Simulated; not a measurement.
System: CaB2.

The calculation's input:

```
crystal:
  lattice:
    - [3.2264302843, 0.0, 0.0]
    - [-1.6132151421, 2.7941705897, 0.0]
    - [0.0, 0.0, 4.067392]
  atoms:
    - { symbol: Ca, position: [0.0, 0.0, 0.0] }
    - { symbol: B, position: [0.6666666667, 0.3333333333, 0.5] }
    - { symbol: B, position: [0.3333333333, 0.6666666667, 0.5] }
hamiltonian:
  xc: r2scan
  pseudopotentials: { kind: paw }
kpoints:
  mp_grid: { grid: [9, 9, 7] }
scf:
  occupations: { method: fermi_dirac, width: 0.05 }
output:
  forces: true
  stress: true
  eigenvalues: true
  write_density: true
  write_potential: true
  elf: true
  volumetric_format: npy
relax:
  f_tol: 0.01
  max_steps: 40
  cell: { stress_tol: 0.05, p_target: 2.0 }
```

Launched as:

```sh
dft run input.yaml --threads 2 --pin off --max-ram 5632MiB --backend cpu --events-out ev --progress --plain --runs-dir out
```

Below, planes, directions and counts refer to the conventional cell (a = 3.20 Å, b = 3.20 Å, c = 4.05 Å, α = 90.00°, β = 90.00°, γ = 120.00°).

The fields are those of the run's last geometry, not of the input's.

Space group P6/mmm; a cell that goes back to a database of computed crystals (as listed there, or changed since), not necessarily the ambient phase.

Computed with Kohn-Sham DFT of a periodic cell, r2SCAN, built-in PAW.

Q: Predict the valence pseudo-density and electron localisation function between the atoms.

A: B–B (1.85 Å): ρ is about 0.74 e/Å³ halfway; the ELF peaks at about 0.90 between the atoms.
Ca–B (2.74 Å): the density is about 0.17 e/Å³ at the midpoint; the ELF peaks at about 0.65 in the valence shell of B, 0.9 Å from its nucleus, and is about 0.15 at the midpoint.

Q: Does the calculation give a band gap?

A: It is gapless in this calculation (a metal or semimetal).

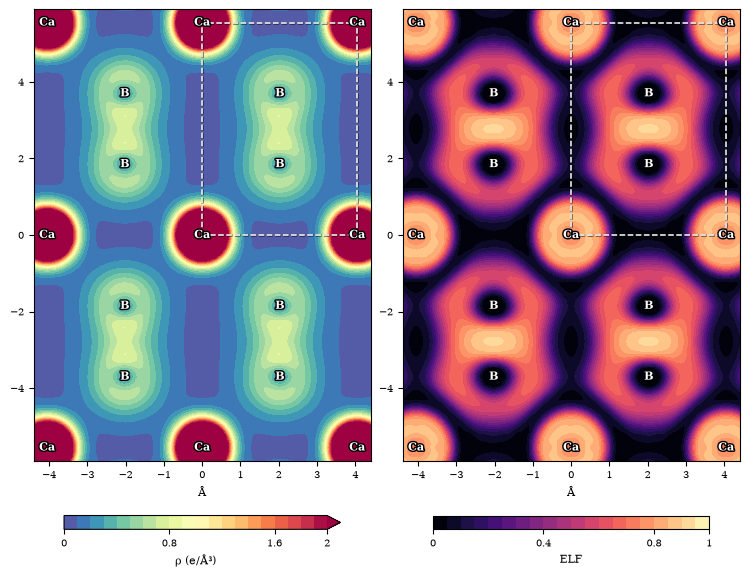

Computed valence pseudo-density and electron localisation function on the (110) plane of the conventional cell, in this order. 

Cost: the r2SCAN cell relaxation behind this (3 atoms in its input) took 10 s of wall time on 2 threads of Arm Neoverse V1, with a peak memory of 0.39 GiB. The host was shared, so the time is rough. The program was a development build.
